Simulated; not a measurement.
**Energy of RbCaH₃ along a strain of the cell**

System: RbCaH₃ (Cmmm, 5 atoms in the cell).
Method: DFT r2SCAN, scalar-relativistic, plane waves, PAW, no spin polarisation.

The 6 runs differ only in the geometry, by a strain of the cell at fixed fractional positions. Against run 4, the strain is εyy = −0.01 η, εyz = η and εzz = −0.01 η. The structure derives from an entry of the Crystallography Open Database.

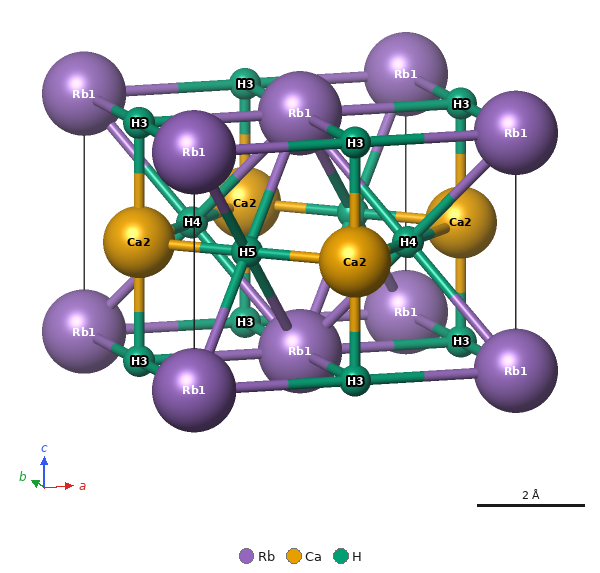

Figure 1. The structure of run 4 (ball-and-stick view of the cell 2 times as large as that of the calculation, set on its symmetry axes, seen slightly off an axis; atoms are numbered from 1 in the order of the input). An atom can appear more than once, as a periodic image.

**Input of run 4**
```yaml
crystal:
  lattice:
    - [4.547, 0.0, 0.0]
    - [0.0, 4.547, 0.0341025]
    - [0.0, 0.0341025, 4.547]
  atoms:
    - { symbol: Rb, position: [0.0, 0.0, 0.0] }
    - { symbol: Ca, position: [0.5, 0.5, 0.5] }
    - { symbol: H, position: [0.0, 0.5, 0.5] }
    - { symbol: H, position: [0.5, 0.0, 0.5] }
    - { symbol: H, position: [0.5, 0.5, 0.0] }
basis:
  ecutwfc: 500
kpoints:
  mp_grid: { grid: [6, 6, 6] }
hamiltonian:
  xc: r2scan
scf:
  occupations: { method: gaussian, width: 0.05 }
output:
  forces: true
  stress: true
  eigenvalues: true
```

Command:
```bash
dft run input.yaml --threads 1 --pin off --max-ram 2560MiB --backend cpu --events-out ev --progress --plain --runs-dir out
```

Run 5 differs from it as follows:
```diff
-    - [0.0, 4.547, 0.0341025]
-    - [0.0, 0.0341025, 4.547]
+    - [0.0, 4.547, 0.0568375]
+    - [0.0, 0.0568375, 4.547]
```

**Results, with one run withheld**

| run | strain parameter η (%) | free energy per atom, from the lowest run given (meV) | pressure (GPa) | gap on the mesh (eV) |
| --- | --- | --- | --- | --- |
| 1 | −2.7502 | 1.74 | −0.51 | 3.68 |
| 2 | −1.7501 | 0.41 | −0.52 | 3.73 |
| 3 | −0.5000 | 0.00 | −0.52 | 3.77 |
| 4 | 0.0000 | 0.22 | −0.52 | 3.75 |
| 5 | 0.5000 | ? | ? | ? |
| 6 | 1.0001 | 1.33 | −0.51 | 3.69 |

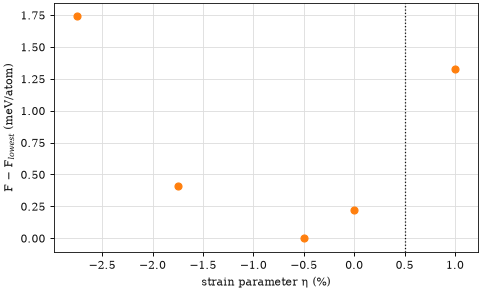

Figure 2. Free energy per atom of the runs given; the dotted line marks run 5.

Fit the runs given and predict run 5.

A cubic polynomial in the coordinate, fitted to the 5 runs given, misses them by under 0.01 meV per atom. With x = η + 0.8000, it reads F = −0.028998 − 0.041257 x + 0.44306 x² − 0.00044793 x³ (meV per atom). At run 5 it gives 0.67 meV per atom, and the run itself gives 0.66. The fit has its minimum at η = −0.7534 %. The gap on the mesh lies between 3.68 eV (run 1) and 3.77 eV (run 3); run 5 has 3.72 eV. These are gaps of this functional on this mesh, which can miss the band edges; they aren't the measured gap.

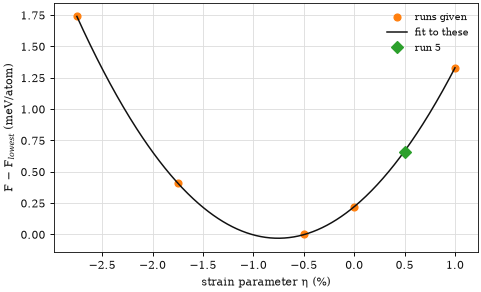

Figure 3. The fit and the withheld run.

**Output, shortened to warnings, some set-up lines, iterations and results (run 5)**
```
Basis set: ecut = 500 eV, 2405 PW (Γ), exchange–correlation on 144×144×144 points (64 copies of the dense FFT grid, shifted against one another)
Symmetry: 8 space group operations
k-points: 52 of 216
Initial density: superposition of atomic densities (neutral atoms: chi_scale 0, normalization atom), corrected by the library's trained network
[...]
SCF iter   1: F=—  HF=-5149.962187 eV  |F-HF|=—  |Δ(HF+E_count)|=         —  Δρ=4.06e-3  dr2=9.83e-3  dr2_τ=6.09e-3  ethr=1.77e-3  ⟨swp⟩=7.8  Hψ=5650  notcnv=0
SCF iter   2: F=—  HF=-5149.984661 eV  |F-HF|=—  |Δ(HF+E_count)|=   2.25e-2  Δρ=2.07e-3  dr2=2.59e-3  dr2_τ=1.72e-4  ethr=4.47e-5  ⟨swp⟩=3.0  Hψ=2140  notcnv=0  defer=52
SCF iter   3: F=—  HF=-5149.984961 eV  |F-HF|=—  |Δ(HF+E_count)|=   3.00e-4  Δρ=3.03e-4  dr2=4.26e-5  dr2_τ=1.75e-5  ethr=1.18e-5  ⟨swp⟩=2.1  Hψ=1418  notcnv=0
SCF iter   4: F=—  HF=-5149.985021 eV  |F-HF|=—  |Δ(HF+E_count)|=   6.01e-5  Δρ=9.93e-5  dr2=4.74e-6  dr2_τ=5.31e-7  ethr=1.93e-7  ⟨swp⟩=2.5  Hψ=1200  notcnv=0
SCF iter   5: F=—  HF=-5149.985026 eV  |F-HF|=—  |Δ(HF+E_count)|=   5.15e-6  Δρ=1.38e-5  dr2=1.65e-7  dr2_τ=7.63e-9  ethr=2.15e-8  ⟨swp⟩=2.0  Hψ=1096  notcnv=0
SCF iter   6: F=-5149.985026 eV  HF=-5149.985026 eV  |F-HF|=7.84e-10  |Δ(HF+E_count)|=   9.44e-9  Δρ=2.63e-6  dr2=4.13e-9  dr2_τ=7.18e-10  ethr=4.55e-10  ⟨swp⟩=6.3  Hψ=3922  …
SCF 1 converged in 6 iterations: F = -5149.985026 eV  dr2 = 4.13e-9
SCF converged after 6 iterations
Free energy (F): -5149.985026 eV
Harris-Foulkes:  -5149.985026 eV  (|F-HF|=7.84e-10)
Internal energy: -5149.985026 eV  (E = F + TS)
E sigma→0 (E₀):  -5149.985026 eV
Fermi energy:    3.608009 eV
--- Per-component energies (eV) ---
  E_band       = -277.345093
  E_kinetic    = 510.920653
  E_local      = -1416.547079  (includes V_loc(G=0)·N_el)
  E_nonlocal   = 239.153317
  E_hartree    = 425.555352
  E_xc         = -289.068027
  E_vxc        = -382.694013  (∫ρ·V_xc dr)
  E_paw        = -3499.956359  (= ΣΔE_a)
  E_vpaw       = -100.553385  (= ΣTr[D̂ρ^β])
  E_aug_tail   = -0.001242  (compensation charges beyond the density's cutoff)
  E_vtau       = 21.266523  (kinetic-family band-sum trace: ∫τ·v_τ [+ j·A + Jᵃ·Aᵃ] dr)
  E_ewald      = -1119.674049
  E_core_change = -0.367593  (= ΣΔE_core)
  E_smearing   = -0.000000  (= −TS)
  E_closure    = 0.000000  (closes the sum)
  Σ components = -5149.985026   (vs F -5149.985026, Δ=0.00e0)
--- Forces (eV/Å), atoms counted from 1 ---
  atom   1  Rb    -0.00000000    -0.00000000    -0.00000000
  atom   2  Ca     0.00000000    -0.00000000    -0.00000000
  atom   3  H      0.00000000     0.00000000     0.00000000
  atom   4  H      0.00000000     0.00000000     0.00000000
  atom   5  H      0.00000000     0.00000000     0.00000000
  max |Σ_I F_I| component: 6.41e-30 eV/Å
--- Stress (GPa, compression-positive) ---
       -0.518124       0.000000       0.000000
        0.000000      -0.517209      -0.477930
       -0.000000      -0.477930      -0.517209
  P = ⅓ Tr σ = -0.5175 GPa (-5.175 kbar)
```

Cost: 6 timed runs behind this (r2SCAN single point; inputs of 5 atoms) needed 13 to 14 s of wall time each (median 14 s), on one thread of Arm Neoverse V1. The hosts were shared, and the program was a development build.
